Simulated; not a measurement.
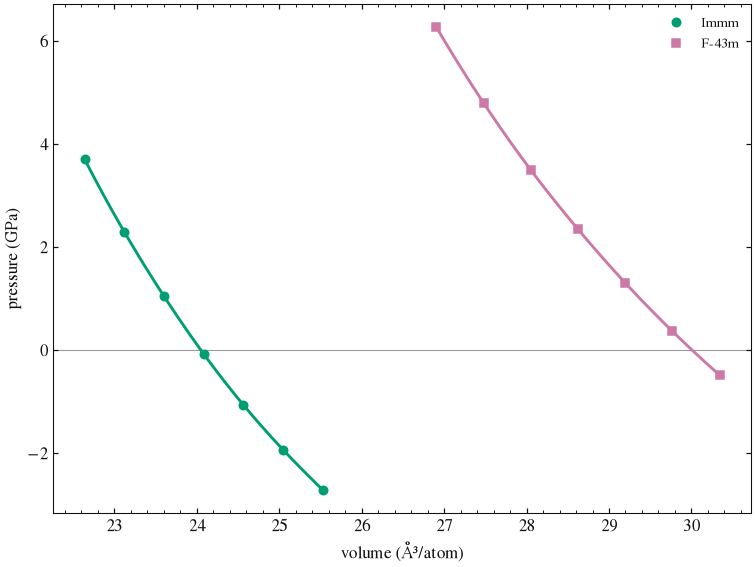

The picture above shows the pressure against volume, with one curve for each structure, for GaSb.

Calculation: all-electron LAPW DFT, no spin polarisation; energies at scaled volumes of the given cell, shape and fractions fixed, counted from the fit's minimum, third-order Birch-Murnaghan fit. Level: PBE.

occupations Fermi–Dirac; smearing width 0.05 eV; potentials all electron LAPW, scalar relativistic.

Settings that differ: Immm: k mesh 10×10×10; F-43m: k mesh 8×8×8.

> Order the curves by fitted equilibrium volume, smallest first.

Immm 24.048, F-43m 30.008 Å³/atom.

> Order the curves by fitted bulk modulus, smallest first.

F-43m 44.3, Immm 52.8 GPa.

> For Immm: read off the course of the pressure.

It falls from 3.70 GPa at volume 22.64 Å³/atom to −2.72 GPa at 25.53 Å³/atom, and changes sign near 24.05 Å³/atom.

Note: the atomic fractions, and in a volume scan the shape, are frozen while scaling, which makes layered, chain and framework solids too stiff.

Run times: of two timed runs behind this (PBE equation of state; inputs of 2 atoms), the shorter took 2.1 min of wall time and the longer 5.3 min, on one thread of Arm Neoverse V1 or Arm Neoverse V2. The hosts were shared, and the program was a development build.
